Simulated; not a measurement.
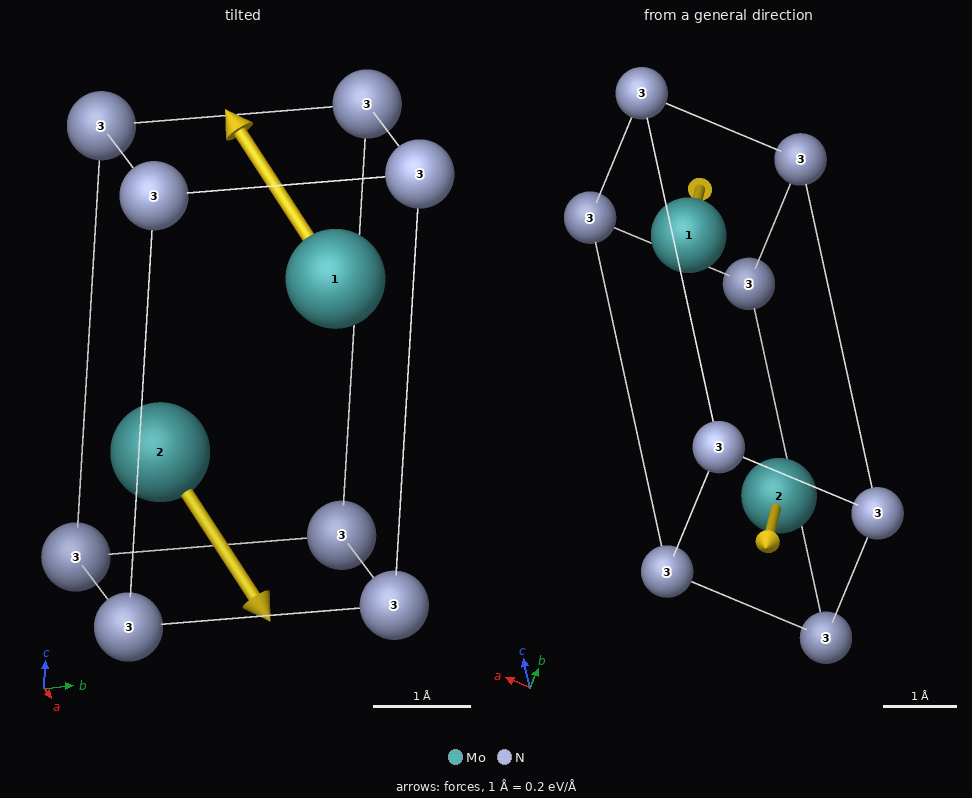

We look at a spheres-only model of the crystal slightly off an axis and from a general direction. The wireframe shows the cell (the run's own, in a reduced setting). The arrows are the computed forces on the atoms.

System: Mo₂N. Results below were computed with DFT PBEsol, scalar-relativistic, plane waves, PAW; the settings were a basis cut at 420 eV, k-points about 0.14 Å⁻¹ apart, Gaussian smearing of 0.15 eV, no spin polarisation.

**Is the structure at rest?**

No. The atoms still feel forces of up to about 0.33 eV/Å, far above a usual threshold of 0.01 to 0.03 eV/Å.

**Which atom is furthest from force balance?**

Mo1 and Mo2, about 0.33 eV/Å.

Its origin is a structure listed in the Materials Project. The cell was then strained or its atoms displaced on purpose. An electronic-structure calculation with the program was run on it.

The PBEsol single point behind this (3 atoms in its input) took 1.7 min on one thread of Intel Xeon at 2.5 GHz (Skylake/Cascade Lake), with a peak memory of 1.2 GiB. The host was shared, and the program was a development build.
